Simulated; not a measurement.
# C$_{8}$N: a failed or faulty run and its cure

System: C$_{8}$N (slab, 18 atoms in the cell).
Method of run 1: DFT, PBE, dispersion d3bj, plane waves, PAW, PAW set soft_1, no spin polarisation.

The structure derives from a Materials Project entry. The run did not end well. Text and figures count atoms from 1; the logs count them from 0 in places.

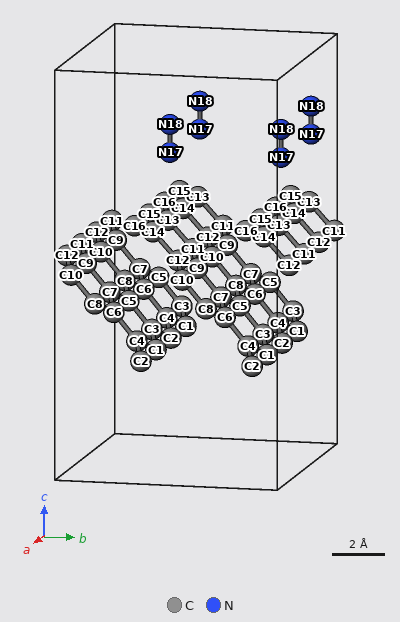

Figure 1. The structure (ball-and-stick view of the 2 × 2 repeat of the cell, with the vacuum cut short, seen slightly off an axis; atoms are numbered from 1 in the order of the input). An atom can appear more than once, as a periodic image.

## Input file, run 1
```yaml
crystal:
  lattice:
    - [4.929886713, 0.0, 0.0]
    - [-0.0081547558, 4.4132984516, 0.0]
    - [0.0, 0.0, 23.6150337471]
  atoms:
    - { symbol: C, position: [0.3745684085, 0.7405378974, 0.1693836241] }
    - { symbol: C, position: [0.8745684085, 0.7405378974, 0.1693836241] }
    - { symbol: C, position: [0.1243974091, 0.6365956441, 0.1924179608] }
    - { symbol: C, position: [0.6243974091, 0.6365956441, 0.1924179608] }
    - { symbol: C, position: [0.1240513173, 0.4291046681, 0.238549269] }
    - { symbol: C, position: [0.6240513173, 0.4291046681, 0.238549269] }
    - { symbol: C, position: [0.3738803179, 0.3251624149, 0.2615836057] }
    - { symbol: C, position: [0.8738803179, 0.3251624149, 0.2615836057] }
    - { symbol: C, position: [0.3735338584, 0.1126520408, 0.3077166148] }
    - { symbol: C, position: [0.8735338584, 0.1126520408, 0.3077166148] }
    - { symbol: C, position: [0.1233638388, 0.0072945126, 0.3296949545] }
    - { symbol: C, position: [0.6233638388, 0.0072945126, 0.3296949545] }
    - { symbol: C, position: [0.1229920122, 0.78104549, 0.3756054437] }
    - { symbol: C, position: [0.6229920122, 0.78104549, 0.3756054437] }
    - { symbol: C, position: [0.3728273188, 0.682677453, 0.3944535437] }
    - { symbol: C, position: [0.8728273188, 0.682677453, 0.3944535437] }
    - { symbol: "N", position: [0.6228273188, 0.932677453, 0.50878749] }
    - { symbol: "N", position: [0.6228273188, 0.932677453, 0.5553679867] }
basis:
  ecutwfc: 420
kpoints:
  mp_grid: { grid: [6, 6, 1] }
hamiltonian:
  xc: pbe
  pseudopotentials: { kind: paw, paw: { folder: soft_1 } }
  dispersion: d3bj
scf:
  occupations: { method: gaussian, width: 0.05 }
  max_iter: 3
output:
  forces: true
  eigenvalues: true
efield:
  axis: 3
  dipole_correction: true
  ramp_width: 0.04
```

Command:
```bash
dft run input.yaml --threads 1 --pin off --max-ram 3072MiB --backend cpu --events-out ev --progress --plain --runs-dir out
```

Hardware: 1 thread of Arm Neoverse V2, 24 GiB of memory available, shared host.

## Output, shortened to warnings, some set-up lines, iterations and results (run 1)
```
Error: did not converge after 3 iterations: dr2 = 1.09e0 (threshold 1.00e-7), under the density mixer `msr1`, which `scf.mixing.algorithm: auto` chose by the deck's other keys (type `scf.mixing.algorithm: msr1` to keep it); raise `scf.max_iter`, which need not help a stalled SCF, or adjust the mixing (`scf.mixing`) or, under a smearing, its width (`scf.occupations.width`, in either direction: …
Basis set: ecut = 420 eV, 10009 PW (Γ), exchange–correlation on 72×60×320 points (8 copies of the dense FFT grid, shifted against one another)
Symmetry: 1 space group operations
k-points: 20 of 36 (time reversal used)
[...]
SCF iter   1: F=—  HF=-4780.590219 eV  |F-HF|=—  |Δ(HF+E_count)|=         —  Δρ=7.20e-2  dr2=2.78e1  ethr=3.10e-3  p=-0.000 e·Å  D=-9.94e-8 V/Å  ΔV_dip=0.00 eV  …
SCF iter   2: F=—  HF=-4772.491549 eV  |F-HF|=—  |Δ(HF+E_count)|=    8.10e0  Δρ=2.49e-2  dr2=3.63e0  ethr=3.10e-3  p=0.230 e·Å  D=8.09e-2 V/Å  ΔV_dip=-1.91 eV  …
SCF iter   3: F=—  HF=-4772.035774 eV  |F-HF|=—  |Δ(HF+E_count)|=   4.56e-1  Δρ=9.81e-3  dr2=1.09e0  ethr=3.10e-3  p=0.038 e·Å  D=1.34e-2 V/Å  ΔV_dip=-0.32 eV  …
Error: did not converge after 3 iterations: dr2 = 1.09e0 (threshold 1.00e-7), under the density mixer `msr1`, which `scf.mixing.algorithm: auto` chose by the deck's other keys (type `scf.mixing.algorithm: msr1` to keep it); raise `scf.max_iter`, which need not help a stalled SCF, or adjust the …
```

Question: Diagnose this run and give a change of the input that cures it.

Answer: This input holds a deliberate fault: too few SCF iterations. The cap is below what the field needs. The run did not converge: “did not converge after 3 iterations: dr2 = 1.09e0 (threshold 1.00e-7), under the density mixer `msr1`, which `scf.mixing.algorithm: auto` chose by the deck's other keys (type `scf.mixing.algorithm: msr1` to keep it) …” Its last values aren't those of a finished run. Likely cause: The residual was still falling when the limit of 3 iterations cut the run off.

A run of the same system that converges differs from this input as follows (lines with − go, lines with + come):
```diff
-  max_iter: 3
```

## Output, shortened to warnings, some set-up lines, iterations and results (run 2)
```
Basis set: ecut = 420 eV, 10009 PW (Γ), exchange–correlation on 72×60×320 points (8 copies of the dense FFT grid, shifted against one another)
Symmetry: 1 space group operations
k-points: 20 of 36 (time reversal used)
[...]
SCF iter   1: F=—  HF=-4780.589056 eV  |F-HF|=—  |Δ(HF+E_count)|=         —  Δρ=7.18e-2  dr2=2.78e1  ethr=3.10e-3  p=-0.000 e·Å  D=-9.94e-8 V/Å  ΔV_dip=0.00 eV  …
SCF iter   2: F=—  HF=-4772.489156 eV  |F-HF|=—  |Δ(HF+E_count)|=    8.10e0  Δρ=2.47e-2  dr2=3.58e0  ethr=3.10e-3  p=0.229 e·Å  D=8.06e-2 V/Å  ΔV_dip=-1.90 eV  …
SCF iter   3: F=—  HF=-4772.038155 eV  |F-HF|=—  |Δ(HF+E_count)|=   4.51e-1  Δρ=9.78e-3  dr2=1.10e0  ethr=3.10e-3  p=0.038 e·Å  D=1.34e-2 V/Å  ΔV_dip=-0.32 eV  …
SCF iter   4: F=—  HF=-4771.941531 eV  |F-HF|=—  |Δ(HF+E_count)|=   9.66e-2  Δρ=6.87e-3  dr2=4.89e-1  ethr=1.48e-3  p=0.118 e·Å  D=4.15e-2 V/Å  ΔV_dip=-0.98 eV  …
SCF iter   5: F=—  HF=-4771.901887 eV  |F-HF|=—  |Δ(HF+E_count)|=   3.96e-2  Δρ=6.16e-3  dr2=3.96e-1  ethr=6.61e-4  p=0.100 e·Å  D=3.52e-2 V/Å  ΔV_dip=-0.83 eV  …
[... 9 lines ...]
SCF iter  15: F=—  HF=-4771.837522 eV  |F-HF|=—  |Δ(HF+E_count)|=   1.41e-6  Δρ=3.26e-5  dr2=1.14e-5  ethr=2.36e-8  p=0.065 e·Å  D=2.28e-2 V/Å  ΔV_dip=-0.54 eV  …
SCF iter  16: F=—  HF=-4771.837522 eV  |F-HF|=—  |Δ(HF+E_count)|=   4.60e-7  Δρ=3.08e-5  dr2=8.25e-6  ethr=1.53e-8  p=0.065 e·Å  D=2.29e-2 V/Å  ΔV_dip=-0.54 eV  …
SCF iter  17: F=—  HF=-4771.837521 eV  |F-HF|=—  |Δ(HF+E_count)|=   8.78e-7  Δρ=6.11e-6  dr2=5.02e-7  ethr=1.11e-8  p=0.065 e·Å  D=2.28e-2 V/Å  ΔV_dip=-0.54 eV  …
SCF iter  18: F=-4771.837521 eV  HF=-4771.837521 eV  |F-HF|=1.01e-7  |Δ(HF+E_count)|=   1.76e-7  Δρ=2.33e-6  dr2=4.38e-8  ethr=1.35e-10  p=0.065 e·Å  D=2.28e-2 V/Å  …
SCF 1 converged in 18 iterations: F = -4771.837521 eV  dr2 = 4.38e-8
SCF converged after 18 iterations
Free energy (F): -4771.837521 eV
Harris-Foulkes:  -4771.837521 eV  (|F-HF|=1.01e-7)
Internal energy: -4771.813543 eV  (E = F + TS)
E sigma→0 (E₀):  -4771.825532 eV
Entropy (-TS):   -0.023979 eV (-1.332 meV/atom)
Fermi energy:    -2.130973 eV
Dipole field:    D = 0.022766 V/Å  (p = 0.064642 e·Å, saw-weighted, corrected)
Work function:   Φ+ = 5.8042 eV   Φ− = 6.3418 eV
Levels:          The Fermi level and band energies are counted from a zero that moves with the ramp; work functions are not
--- Per-component energies (eV) ---
  E_band       = -780.148942
  E_kinetic    = 1637.738072
  E_local      = -38450.603021  (includes V_loc(G=0)·N_el)
  E_nonlocal   = 455.343673
  E_hartree    = 18397.812496
  E_xc         = -855.877820
  E_vxc        = -1056.046953  (∫ρ·V_xc dr)
  E_paw        = -1855.771699  (= ΣΔE_a)
  E_vpaw       = -164.002201  (= ΣTr[D̂ρ^β])
  E_aug_tail   = 0.001895  (compensation charges beyond the density's cutoff)
  E_efield     = 0.000736  (sawtooth field / dipole correction)
  E_vefield    = 1.797007  (∫n·V_field dr)
  E_ewald      = 15901.513367
  E_disp       = -1.971241  (pairwise vdW)
  E_smearing   = -0.023979  (= −TS)
  E_closure    = -0.000000  (closes the sum)
  Σ components = -4771.837521   (vs F -4771.837521, Δ=0.00e0)
--- Forces (eV/Å), atoms counted from 1 ---
  atom   1  C     -0.01288591    -1.19215921     1.55342700
  atom   2  C      0.01380137    -1.19215837     1.55342073
  atom   3  C     -0.00073347     1.85886739    -2.29716383
  atom   4  C     -0.00073079     1.87984457    -2.31661296
  atom   5  C      0.00016897    -0.83286195     0.99464676
  atom   6  C      0.00016650    -0.83886247     0.98751577
  atom   7  C      0.00022698     0.15600962    -0.21260148
  atom   8  C     -0.00024513     0.15597972    -0.21263885
  atom   9  C     -0.02797102    -0.02755969     0.00919624
  atom  10  C      0.02970579    -0.02761856     0.00918257
  atom  11  C     -0.00078537     0.05335806    -0.06526207
  atom  12  C     -0.00085256    -0.01953341    -0.02075087
  atom  13  C      0.00028908     0.02451605    -0.03497701
  atom  14  C      0.00042445    -0.12690414     0.04235963
  atom  15  C     -0.05663559     0.05036535    -0.02994261
  atom  16  C      0.05600873     0.05053871    -0.02941783
  atom  17  N      0.00010232     0.04233607    -0.28102270
  atom  18  N     -0.00002185    -0.01418063     0.35063679
  max |Σ_I F_I| component: 3.25e-5 eV/Å
```

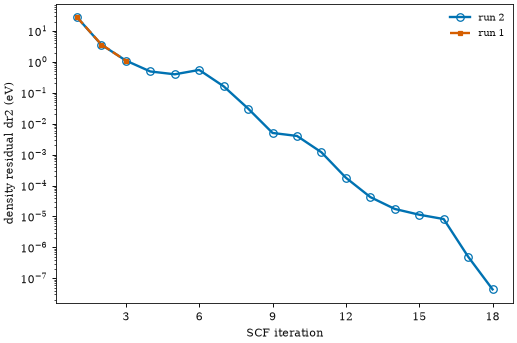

Figure 2. Convergence of the two runs: density residual dr2 against the SCF iteration. Run 2 takes 18 iterations in all, and run 1 stops after 3.

## The two runs side by side

| quantity | run 1 | run 2 |
| --- | --- | --- |
| outcome | not converged | converged |
| free energy per atom (eV) | – | −265.1021 |
| gap on the mesh (eV) | – | 0.00 |
| work function (eV) | – | 5.80 |
| largest force (eV/Å) | – | 2.983 |
| SCF iterations | – | 18 |
| irreducible k-points | – | 20 |
| plane waves at Γ | – | 10009 |
| wall time (shared host) | 64 s | 72 s |
